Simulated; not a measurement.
System: MgO, space group P6_3/mmc (No. 194).

Input file:
```
crystal:
  lattice:
    - [3.4755871125, 0.0, 0.0]
    - [-1.7377935563, 3.0099467325, 0.0]
    - [0.0, 0.0, 4.1898226437]
  atoms:
    - { symbol: Mg, position: [0.6666666667, 0.3333333333, 0.75] }
    - { symbol: Mg, position: [0.3333333333, 0.6666666667, 0.25] }
    - { symbol: O, position: [0.6666666667, 0.3333333333, 0.25] }
    - { symbol: O, position: [0.3333333333, 0.6666666667, 0.75] }
basis:
  ecutwfc: 420
kpoints:
  mp_grid: { grid: [6, 6, 6] }
hamiltonian:
  xc: pbe
scf:
  occupations: { method: fixed }
output:
  eigenvalues: true
phonons:
  method: dfpt
  dielectric: true
  rigid_motions: translations
  eigenvectors: true
```

Launched with:
```bash
dft run input.yaml --threads 1 --pin off --max-ram 3072MiB --backend cpu --events-out ev --progress --plain --runs-dir out
```

How it was computed, with an electronic-structure code: harmonic phonon frequencies at the zone centre with atoms at rest in the given cell, without the long-range term of polar modes, the three translations left out, imaginary frequencies are negative; plane waves with PAW datasets, Γ-centred k mesh. Level: PBE, no spin polarisation.

- wave cutoff: 420 eV
- k mesh: 6×6×6
- occupations: fixed
- pressure: 5 GPa
- phonon method: linear response

What does the calculation give for the zone-centre optical phonon frequencies (the three acoustic modes are left out)?

No frequency is imaginary, so the structure is stable to these displacements (zone-boundary modes weren't tested here). The highest mode lies at 545.7 cm⁻¹ (without the field of polar modes). The optical modes lie at 290.2 (×2), 376.6, 410.5, 509.2 (×2), 519.8 (×2), 545.7 cm⁻¹.

| frequency (cm⁻¹) |
| --- |
| 290.2 |
| 290.2 |
| 376.6 |
| 410.5 |
| 509.2 |
| 509.2 |
| 519.8 |
| 519.8 |
| 545.7 |

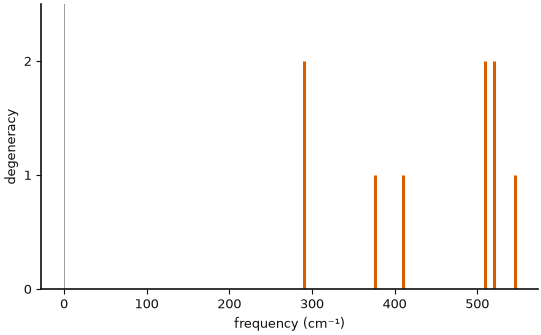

Time and hardware: the PBE phonon run behind this took 60 s of wall time on one thread of Intel Xeon Platinum 8488C (Sapphire Rapids), with a peak memory of 0.6 GiB. The host was shared with other jobs. The program was a development build.
